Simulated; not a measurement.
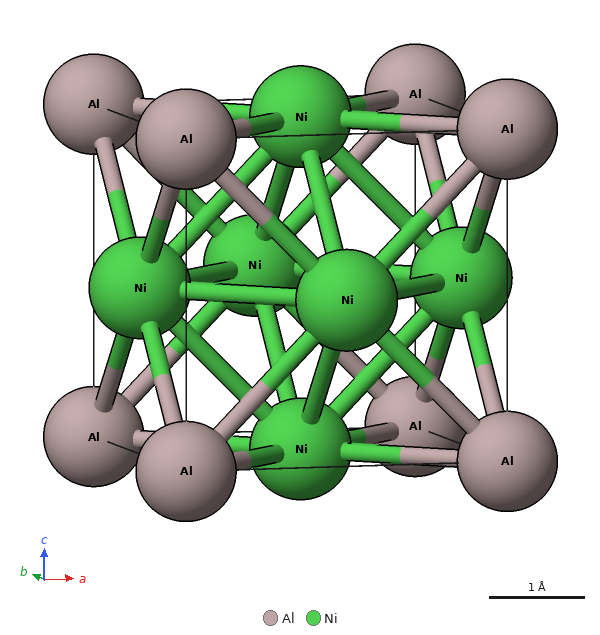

Reference structure: solid AlNi₃ (set up in Pm-3m). A ball-and-stick model of the cell of the calculation, seen slightly off an axis.

Computed with DFT PBEsol, scalar-relativistic, plane waves, PAW. Settings: plane-wave cutoff 420 eV; k-point mesh 14 × 14 × 14; occupations gaussian; smearing width 0.1 eV; collinear spin.

Now this is done to it. Uniaxial strain along a, −3.0 %, is applied. The b and c axes and the atoms are relaxed.

What does the calculation give for the changed structure?

The volume changes by −0.6 %, with a 3.519 → 3.414 Å (−3.0 %), b = c 3.519 → 3.563 Å (+1.2 %). The atoms keep their places relative to the cell (all moves are under 0.005 Å). Among the bonded contacts that change: Al–Ni 2.488 → 2.467 to 2.519 Å, Ni–Ni 2.488 → 2.467 to 2.519 Å. The space group (tolerance 0.01 Å) goes from Pm-3m (No. 221) to P4/mmm (No. 123). Energy change: +4.3 meV per atom. The pressure goes from 0.0 to 1.2 GPa. The principal stresses (compression positive) are 3.7 GPa along a and none across it. The absolute magnetisation per cell goes from 0.85 to 0.79 μB (net moment 0.69 and 0.64 μB). Both are metals.

Drawn alike, the variant:

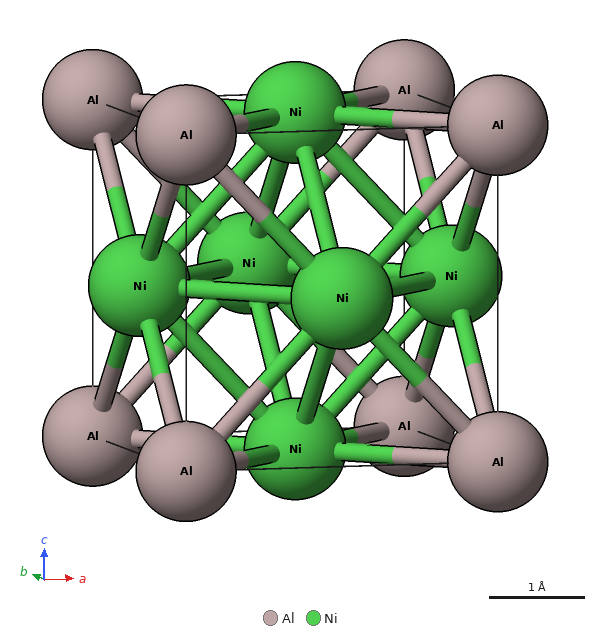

Wall time of the runs with 4 atoms in the input, where recorded: PBEsol single point, 15 s; PBEsol cell relaxation, 2.6 min. They ran on one thread of Intel Xeon 6975P-C (Granite Rapids). Each time covers all that its run computed. The hosts were shared, so the times are rough. The program was a development build.
